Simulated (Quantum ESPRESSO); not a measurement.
**Run report: BeTe, single-point calculation (part 2 of 2)**

BeTe (2 atoms in the cell); Kohn-Sham DFT of a periodic cell, LDA, spin-orbit coupling, PseudoDojo 0.4 FR PBE standard, no spin polarisation (Quantum ESPRESSO 7.5); cutoff 1197.3 eV, 8×8×8 k-mesh, fermi-dirac of 0.05 eV. The structure derives from an entry of the Crystallography Open Database. The volume is scaled by 0.94.

The program's output, continued:
```
   -89.7705 -89.7705 -27.9436 -27.9436 -27.9405 -27.9403 -26.4985 -26.4983
   -26.4897 -26.4896 -26.4850 -26.4849  -2.3536  -2.3535   3.0356   3.0552
     6.8008   6.8634   7.4891   7.5012  12.7058  12.7171  13.9260  13.9289
    14.4366  14.4371  17.0391  17.1761  19.1258  19.1419  21.0681  21.1421

          k =-0.1768-0.3536 0.3536 (  3749 PWs)   bands (ev):

   -89.7705 -89.7705 -27.9438 -27.9436 -27.9408 -27.9405 -26.4986 -26.4984
   -26.4898 -26.4897 -26.4853 -26.4851  -2.4719  -2.4718   3.2821   3.3043
     6.6503   6.7105   7.7565   7.7680  12.9295  12.9411  13.9516  13.9553
    14.1578  14.1630  17.2872  17.4242  19.1317  19.1470  19.3556  19.3793

          k =-0.0884-0.2652 0.2652 (  3753 PWs)   bands (ev):

   -89.7705 -89.7705 -27.9442 -27.9439 -27.9420 -27.9418 -26.4999 -26.4998
   -26.4900 -26.4900 -26.4868 -26.4864  -3.0481  -3.0480   4.6915   4.7298
     6.8215   6.8968   8.2793   8.2915  13.1944  13.1966  13.7527  13.7606
    14.1813  14.1909  16.1932  16.3059  17.6234  17.6548  19.2294  19.2802

          k = 0.0000-0.1768 0.1768 (  3757 PWs)   bands (ev):

   -89.7705 -89.7705 -27.9447 -27.9444 -27.9435 -27.9434 -26.5016 -26.5016
   -26.4901 -26.4900 -26.4885 -26.4881  -3.5871  -3.5870   6.4206   6.4889
     7.5116   7.6181   8.8132   8.8281  13.1414  13.1647  13.2099  13.2126
    13.7545  13.7888  15.5978  15.6118  17.5771  17.6063  18.4727  18.4857

          k = 0.3536 0.0000 0.0000 (  3767 PWs)   bands (ev):

   -89.7705 -89.7705 -27.9437 -27.9437 -27.9426 -27.9426 -26.5003 -26.5003
   -26.4888 -26.4888 -26.4878 -26.4878  -3.1649  -3.1649   5.8561   5.8561
     6.9464   6.9464   7.3348   7.3348  11.5337  11.5337  13.5079  13.5079
    15.7472  15.7472  16.0381  16.0381  18.6055  18.6055  20.2825  20.2825

          k = 0.4419 0.0884-0.0884 (  3768 PWs)   bands (ev):

   -89.7705 -89.7705 -27.9433 -27.9430 -27.9415 -27.9414 -26.4991 -26.4989
   -26.4887 -26.4887 -26.4864 -26.4863  -2.6693  -2.6692   4.6088   4.6669
     6.3097   6.4232   6.8480   6.8651  11.6803  11.6812  13.2548  13.3124
    16.1816  16.2318  16.5707  16.5872  20.2658  20.3439  20.9578  20.9594

          k =-0.1768-0.5303 0.5303 (  3759 PWs)   bands (ev):

   -89.7705 -89.7705 -27.9428 -27.9427 -27.9408 -27.9404 -26.4980 -26.4976
   -26.4887 -26.4884 -26.4855 -26.4854  -2.1725  -2.1723   3.5891   3.6538
     5.5696   5.6896   6.7569   6.7720  11.8892  11.9127  14.6973  14.7792
    15.9824  16.0633  16.3014  16.3192  19.9400  20.0378  21.5703  21.6147

          k =-0.0884-0.4419 0.4419 (  3753 PWs)   bands (ev):

   -89.7705 -89.7705 -27.9428 -27.9426 -27.9408 -27.9402 -26.4977 -26.4972
   -26.4888 -26.4886 -26.4856 -26.4853  -2.0966  -2.0964   3.4734   3.5554
     5.0951   5.2231   7.0811   7.0920  12.2383  12.2688  15.6174  15.6395
    15.8723  15.8743  17.0466  17.1602  18.0688  18.2170  19.1661  19.2036

          k = 0.0000-0.3536 0.3536 (  3759 PWs)   bands (ev):

   -89.7705 -89.7705 -27.9434 -27.9430 -27.9413 -27.9408 -26.4985 -26.4981
   -26.4894 -26.4893 -26.4860 -26.4857  -2.5234  -2.5231   4.1301   4.2309
     5.3632   5.5050   7.6791   7.6897  12.8416  12.8762  14.7763  14.7936
    15.4769  15.5539  16.1202  16.3231  17.7019  17.7377  19.3510  19.5268

          k = 0.5303-0.0000 0.0000 (  3756 PWs)   bands (ev):

   -89.7705 -89.7705 -27.9427 -27.9427 -27.9409 -27.9409 -26.4985 -26.4985
   -26.4880 -26.4880 -26.4856 -26.4856  -2.3095  -2.3095   4.1524   4.1524
     6.0997   6.0997   6.5115   6.5115  10.9634  10.9634  12.0906  12.0906
    17.9574  17.9574  18.2964  18.2964  20.5884  20.5884  22.3260  22.3261

          k =-0.0884-0.6187 0.6187 (  3762 PWs)   bands (ev):

   -89.7705 -89.7705 -27.9423 -27.9423 -27.9405 -27.9403 -26.4979 -26.4976
   -26.4879 -26.4875 -26.4853 -26.4850  -1.9418  -1.9418   3.6107   3.6681
     5.4465   5.5558   6.2534   6.2695  11.1892  11.2050  12.4243  12.4865
    18.1849  18.2906  18.5437  18.5468  20.7483  20.7951  22.1966  22.2915

          k = 0.0000-0.5303 0.5303 (  3779 PWs)   bands (ev):

   -89.7705 -89.7705 -27.9422 -27.9420 -27.9408 -27.9401 -26.4974 -26.4969
   -26.4879 -26.4873 -26.4859 -26.4853  -1.8479  -1.8478   3.6750   3.8846
     4.4257   4.6867   6.4988   6.5108  11.5867  11.6129  14.4114  14.4941
    17.3718  17.4226  17.8747  17.9347  18.7648  18.8396  20.0686  20.1109

          k =-0.7071 0.0000 0.0000 (  3812 PWs)   bands (ev):

   -89.7705 -89.7705 -27.9422 -27.9422 -27.9402 -27.9402 -26.4979 -26.4979
   -26.4876 -26.4876 -26.4846 -26.4846  -1.8261  -1.8261   3.3608   3.3608
     5.8138   5.8138   6.2266   6.2266  10.7188  10.7188  11.6384  11.6384
    19.3433  19.3433  19.7172  19.7172  21.3220  21.3220  23.1291  23.1293

          k = 0.3536 0.1768 0.0000 (  3762 PWs)   bands (ev):

   -89.7705 -89.7705 -27.9439 -27.9435 -27.9421 -27.9419 -26.4998 -26.4996
   -26.4895 -26.4894 -26.4869 -26.4866  -2.9872  -2.9870   5.0424   5.1196
     6.3822   6.5157   7.6395   7.7420  12.6021  12.6752  14.2612  14.3967
    14.4111  14.4928  15.6075  15.8423  18.6867  18.7273  20.0389  20.1193

          k =-0.2652-0.4419 0.6187 (  3759 PWs)   bands (ev):

   -89.7705 -89.7705 -27.9433 -27.9430 -27.9411 -27.9407 -26.4984 -26.4980
   -26.4892 -26.4891 -26.4858 -26.4856  -2.4246  -2.4244   3.8392   3.8995
     5.8078   5.9289   7.0921   7.1926  13.0809  13.1593  13.8539  13.9847
    15.2029  15.3226  16.2721  16.4897  19.3366  19.4195  19.9690  20.0990

          k =-0.1768-0.3536 0.5303 (  3748 PWs)   bands (ev):

   -89.7705 -89.7705 -27.9430 -27.9428 -27.9407 -27.9402 -26.4978 -26.4974
   -26.4890 -26.4888 -26.4853 -26.4852  -2.1293  -2.1292   3.2562   3.3057
     5.6999   5.8183   6.8287   6.9306  13.2014  13.2583  13.5925  13.7181
    16.0753  16.2655  17.1782  17.3449  17.8723  17.9178  21.2102  21.2374

          k =-0.1768-0.5303 0.7071 (  3748 PWs)   bands (ev):

   -89.7705 -89.7705 -27.9427 -27.9424 -27.9410 -27.9406 -26.4982 -26.4978
   -26.4883 -26.4880 -26.4857 -26.4856  -2.2139  -2.2137   3.9994   4.0842
     5.5699   5.7527   6.2238   6.3670  12.0986  12.1553  13.0712  13.1333
    15.9802  16.1681  17.9414  18.2515  20.3047  20.3277  21.2857  21.3251

          k =-0.0884-0.4419 0.6187 (  3766 PWs)   bands (ev):

   -89.7705 -89.7705 -27.9423 -27.9420 -27.9408 -27.9402 -26.4975 -26.4968
   -26.4880 -26.4875 -26.4859 -26.4856  -1.8980  -1.8980   3.6899   3.8405
     4.8073   5.0237   6.0252   6.1183  12.6192  12.6866  14.5322  14.5992
    15.5219  15.6808  17.4088  17.6366  19.0564  19.2394  21.7483  21.8696

          k = 0.0000-0.3536 0.5303 (  3771 PWs)   bands (ev):

   -89.7705 -89.7705 -27.9425 -27.9421 -27.9410 -27.9403 -26.4975 -26.4969
   -26.4883 -26.4880 -26.4859 -26.4856  -2.0060  -2.0059   3.7907   3.9854
     4.6218   4.8711   6.4228   6.5113  13.1109  13.1856  14.6671  14.7866
    15.5480  15.6330  17.1351  17.3618  18.2547  18.4689  20.1299  20.2114

          k =-0.7071 0.1768-0.0000 (  3762 PWs)   bands (ev):

   -89.7705 -89.7705 -27.9421 -27.9420 -27.9406 -27.9401 -26.4976 -26.4971
   -26.4877 -26.4872 -26.4855 -26.4851  -1.8017  -1.8017   3.5438   3.6295
     5.2807   5.4373   5.7385   5.7608  11.9148  11.9161  12.6617  12.7211
    17.7483  17.8605  18.1182  18.2100  20.7787  20.8085  21.6499  22.1453

          k =-0.7071 0.3536 0.0000 (  3736 PWs)   bands (ev):

   -89.7705 -89.7705 -27.9419 -27.9415 -27.9411 -27.9403 -26.4972 -26.4964
   -26.4873 -26.4867 -26.4864 -26.4863  -1.7767  -1.7767   3.8579   4.2201
     4.4804   4.9506   5.3410   5.3893  14.3490  14.3702  14.5772  14.6007
    14.9098  14.9104  15.7172  15.9346  20.6937  20.7307  21.4579  21.9778

     the Fermi energy is    10.0464 ev

!    total energy              =    -236.75366920 Ry
     estimated scf accuracy    <          2.0E-10 Ry
     smearing contrib. (-TS)   =      -0.00000000 Ry
     internal energy E=F+TS    =    -236.75366920 Ry

     The total energy is F=E-TS. E is the sum of the following terms:
     one-electron contribution =    -109.05200696 Ry
     hartree contribution      =      57.19534037 Ry
     xc contribution           =     -53.28492525 Ry
     ewald contribution        =    -131.61207736 Ry

     convergence has been achieved in   8 iterations

     Forces acting on atoms (cartesian axes, Ry/au):

     atom    1 type  1   force =     0.00000000    0.00000000    0.00000000
     atom    2 type  2   force =     0.00000000    0.00000000    0.00000000

     Total force =     0.000000     Total SCF correction =     0.000000

     Computing stress (Cartesian axis) and pressure

          total   stress  (Ry/bohr**3)                   (kbar)     P=       53.92
   0.00036657  -0.00000000   0.00000000           53.92       -0.00        0.00
  -0.00000000   0.00036657  -0.00000000           -0.00       53.92       -0.00
   0.00000000  -0.00000000   0.00036657            0.00       -0.00       53.92

=------------------------------------------------------------------------------=
   JOB DONE.
=------------------------------------------------------------------------------=
```

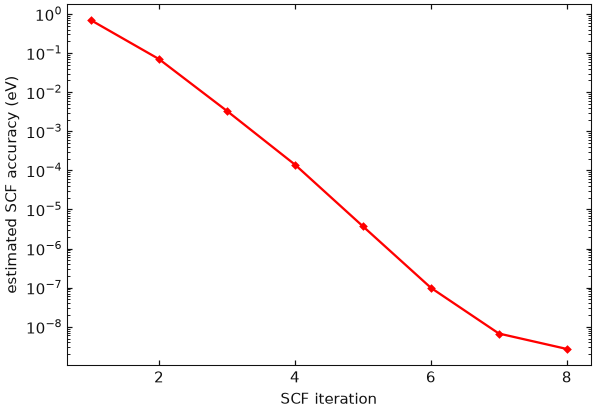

Convergence of the self-consistent field: estimated SCF accuracy against the iteration. The field takes 8 iterations in all.

This output came from the following input.

The input:
```
&CONTROL
  calculation = 'scf'
  prefix = 'pwscf'
  outdir = './tmp'
  pseudo_dir = './pseudo'
  tprnfor = .true.
  tstress = .true.
  disk_io = 'nowf'
/
&SYSTEM
  ibrav = 0
  nat = 2
  ntyp = 2
  ecutwfc = 88
  nbnd = 32
  input_dft = 'pz'
  occupations = 'smearing'
  smearing = 'fd'
  degauss = 0.00367493
  noncolin = .true.
  lspinorb = .true.
/
&ELECTRONS
  conv_thr = 4d-10
  electron_maxstep = 120
  mixing_beta = 0.5
/
ATOMIC_SPECIES
Te   127.6000 Te.upf
Be     9.0122 Be.upf
CELL_PARAMETERS angstrom
   0.0000000000    2.7134535211    2.7134535211
   2.7134535211    0.0000000000    2.7134535211
   2.7134535211    2.7134535211    0.0000000000
ATOMIC_POSITIONS crystal
Te     0.7500000000    0.7500000000    0.7500000000
Be     0.0000000000    0.0000000000    0.0000000000
K_POINTS automatic
8 8 8 0 0 0
```

Command:
```bash
OMP_NUM_THREADS=1 pw.x -in pw.in > pw.out
```

Summary:

- outcome: converged
- space group (tolerance 0.01 Å): F-43m (216)
- electrons treated: 20
- free energy: −3221.1978 eV
- Fermi energy: 10.046 eV
- gap on the k-point mesh: 1.32 eV
- pressure: 5.39 GPa
- largest force (length of the vector): under 0.001 eV/Å
- hardware: 1 thread of Intel Xeon @ 2.60GHz (Ice Lake), 24 GiB of memory available, shared host
- wall time: 85 s
- peak memory: 0.22 GiB

Further notes kept with the run: potentials made for another functional. Points of doubt noted for this run: potentials made for another functional. The cell is under a pressure of 5.4 GPa at this level, so it is not at its volume of zero pressure.
